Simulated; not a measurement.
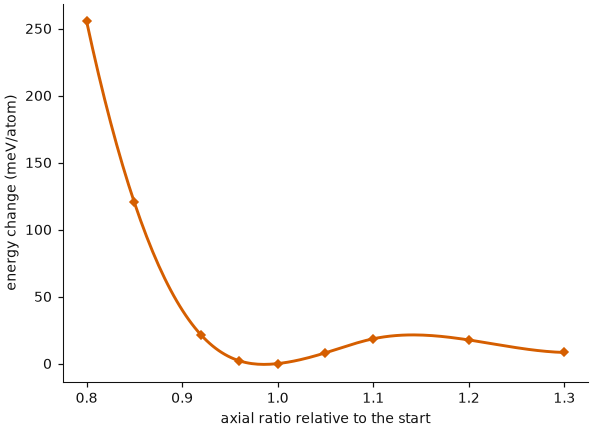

The plot gives the computed energy change against relative axial ratio for NbH, space group I4/mmm (No. 139).

Cell as given: a = 3.017 Å, b = 3.017 Å, c = 3.017 Å, α = 115.63°, β = 115.63°, γ = 97.75°; 2 atoms.

How it was computed, with an electronic-structure code: deformation of a crystal at fixed volume, lengths along the axis scaled against those across it, fractional coordinates fixed, by plane-wave density functional theory with PAW datasets, free energies less that of the undisturbed cell; scalar-relativistic. Level: r2SCAN, no spin polarisation.

- wave cutoff: 500 eV
- k mesh: 22×22×22
- occupations: Gaussian
- smearing width: 0.15 eV
- k shift: (0, 0, 0) (mesh steps)
- start: as given
- path: tetragonal
- axis direction: (0, 0, 1) (Cartesian unit vector)

Tabulate the plotted points.

```json
{"axial ratio relative to the start": "0.80", "energy change (meV/atom)": "256"}
{"axial ratio relative to the start": "0.85", "energy change (meV/atom)": "120"}
{"axial ratio relative to the start": "0.92", "energy change (meV/atom)": "21"}
{"axial ratio relative to the start": "0.96", "energy change (meV/atom)": "2"}
{"axial ratio relative to the start": "1.00", "energy change (meV/atom)": "0"}
{"axial ratio relative to the start": "1.05", "energy change (meV/atom)": "8"}
{"axial ratio relative to the start": "1.10", "energy change (meV/atom)": "19"}
{"axial ratio relative to the start": "1.20", "energy change (meV/atom)": "18"}
{"axial ratio relative to the start": "1.30", "energy change (meV/atom)": "8"}
```

Limits of the calculation: reference crystal is not relaxed; the atomic fractions, and in a volume scan the shape, are frozen while scaling, which makes layered, chain and framework solids too stiff.

Cost: 8 of the runs behind this (r2SCAN single point; inputs of 2 atoms) took 6.3 to 8.4 s of wall time each (median 6.4 s), on one thread (processor not recorded). The program was a development build.
